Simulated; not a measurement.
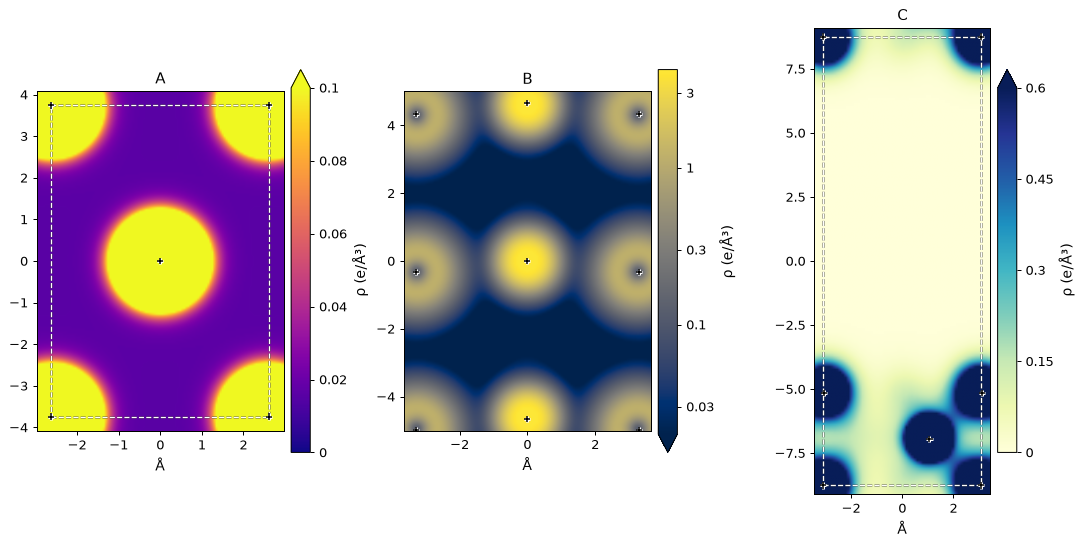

The valence pseudo-density of 3 systems, each on a plane through atoms (crosses mark nuclei in the plane).

These are results of DFT PBE, scalar-relativistic, plane waves, PAW, not measurements.

System 1: Te$_{2}$Mo, the (010) plane of the standardised cell. Space group P1; a structure from a database of computed crystals, not necessarily the ambient phase; changed on purpose from its base cell (one atom moved); not relaxed (largest force 0.4 eV/Å); computed without spin polarisation.

```cif
data_structure
_symmetry_space_group_name_H-M 'P 1'
_symmetry_Int_Tables_number 1
_cell_length_a 6.1665
_cell_length_b 3.5602
_cell_length_c 17.5241
_cell_angle_alpha 90.000
_cell_angle_beta 90.000
_cell_angle_gamma 90.000
_cell_volume 384.73
loop_
_atom_site_label
_atom_site_type_symbol
_atom_site_fract_x
_atom_site_fract_y
_atom_site_fract_z
_atom_site_occupancy
Te1 Te 0.32798 0.00212 0.89617 1
Te2 Te 0.82798 0.50212 0.89617 1
Te3 Te 0.33333 0.00000 0.10214 1
Te4 Te 0.83333 0.50000 0.10214 1
Mo1 Mo 0.00000 0.00000 0.00000 1
Mo2 Mo 0.50000 0.50000 0.00000 1
```

System 2: K, the (011) plane of the conventional cell. Space group I4/mmm; changed on purpose from its base cell (strain +0.0200 x Voigt [0, 1, 0, 0, 0, 0], atoms carried along); computed without spin polarisation.

System 3: KBr, the (101̄) plane of the conventional cell. Space group Cm; changed on purpose from its base cell (atom 1 (K) moved by (-0.300, -0.150) A along y and z); not relaxed (largest force 0.5 eV/Å).

Question: Which map belongs to which system?

Answer: Panel A is system 2, K: the plane holds K. K–K (4.56 Å): ρ is about 0.02 e/Å³ halfway. Panel B is system 3, KBr: the plane holds K and Br. K–Br (3.31 Å): the density is about 0.09 e/Å³ at the midpoint, with its minimum of 0.07 e/Å³ about 1.5 Å from K. Panel C is system 1, Te$_{2}$Mo: the plane holds Te and Mo. Te–Mo (2.72 Å): ρ at the midpoint is about 0.46 e/Å³.

Cost: 3 timed runs behind this (PBE single point) took 9.7 to 61 s of wall time each, on one thread (processor not recorded). Launch command of the longest: `dft run input.yaml --threads 1 --pin off --max-ram 1331MiB --backend cpu --events-out ev --progress --plain --runs-dir out`. The program was a development build.
